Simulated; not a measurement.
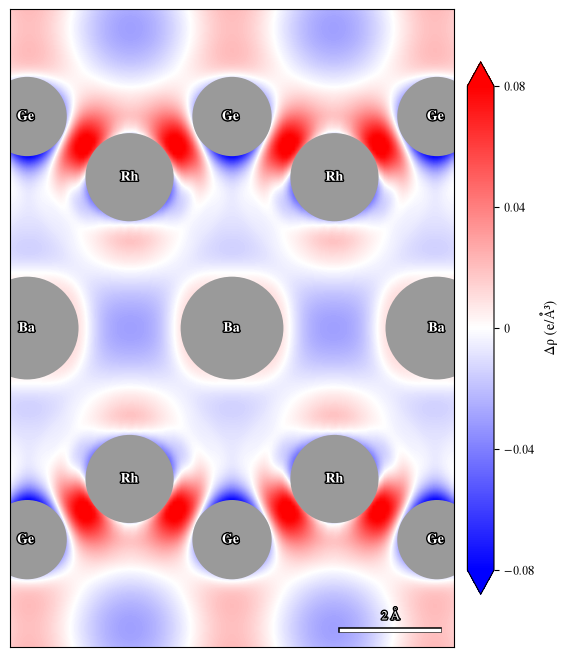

Figure 1: BaGe2Rh2. Bonding charge density, ρ(crystal) − Σ ρ(neutral atoms): a map on the (010) plane of the conventional cell, with grey discs over the atomic cores. Cores are masked to 1.0 Å (Ba), 0.8 Å (Ge) and 0.9 Å (Rh).

Space group I4/mmm; not relaxed (largest force 0.4 eV/Å). The cell comes from a database of computed structures, not from a measurement.

Theory: DFT PBE, scalar-relativistic, plane waves, PAW.

Core electrons are frozen (PAW), so the fields are smoothed inside the atomic spheres.

Describe the bonding charge.

Ge–Rh (2.43 Å): Δρ is +0.09 e/Å³ at the midpoint, where it peaks: a build-up of bond charge.
Rh–Rh (2.96 Å): Δρ is +0.04 e/Å³ at the midpoint (this contact isn't in the plane drawn).
Ba–Ge (3.49 Å): Δρ is about zero at the midpoint (this contact isn't in the plane drawn).
Over the whole cell, outside the masked cores, the largest gain, 0.09 e/Å³, lies 1.2 Å from a rhodium nucleus and 1.3 Å from a germanium one, and the largest loss lies at the edge of the masked core of Rh.
The rearranged charge, half the integral of |Δρ|, is about 0.20 e an atom.
Bader charges: Ba +1.24, Ge −0.08 and Rh −0.54 e. Among metals such charges hang on how the charge between the atoms is shared out.

Cost of the run: 82 s on 2 threads of Arm Neoverse N1 (shared host), peak memory 0.82 GiB.
